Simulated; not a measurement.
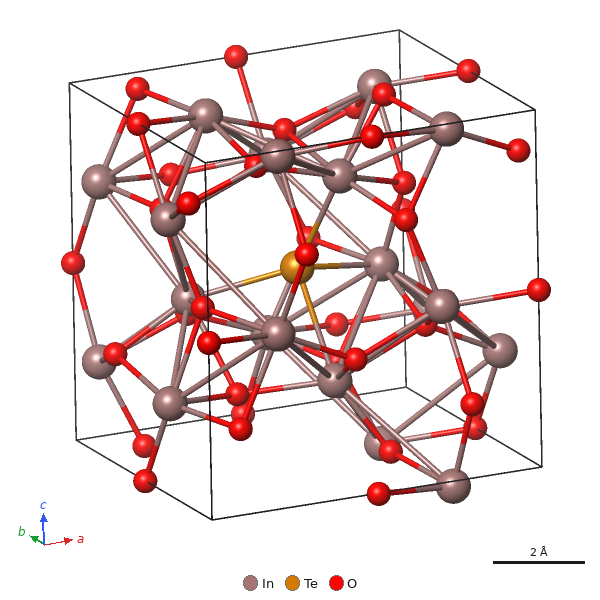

A ball-and-stick rendering, viewed slightly off an axis. The supercell is drawn as a box. The host is In$_{2}$O$_{3}$, in a cell of 40 sites, and the cell is neutral.

> Where does the cell differ from the host, and how?

Tellurium on an oxygen site (a substitutional impurity). It is bonded to four In at about 2.5 to 2.6 Å.

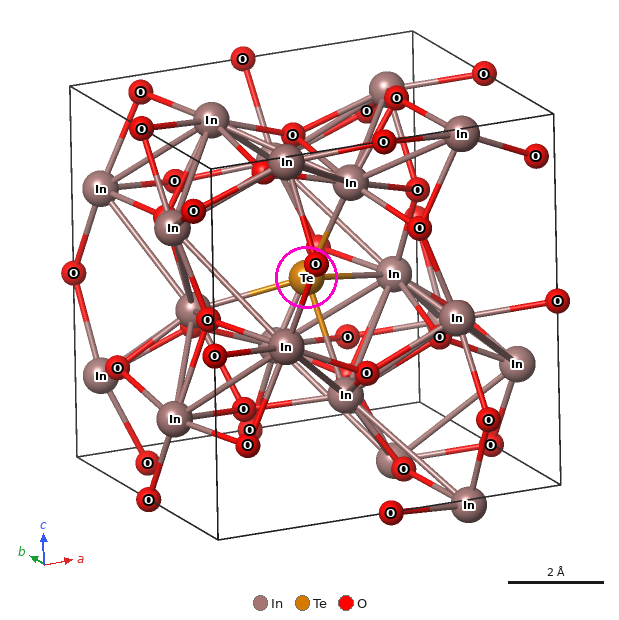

The same cell with a ring at the defect's site.

The atoms were relaxed in the host's cell with DFT PBEsol, scalar-relativistic, plane waves, PAW.

Run time: the PBEsol relaxation behind this (40 atoms in its input) took 61 s (wall time) on 8 threads of AMD EPYC 7B13 (Zen 3), with a peak memory of 2 GiB. The machine was shared, so the time is rough. The program was a development build.
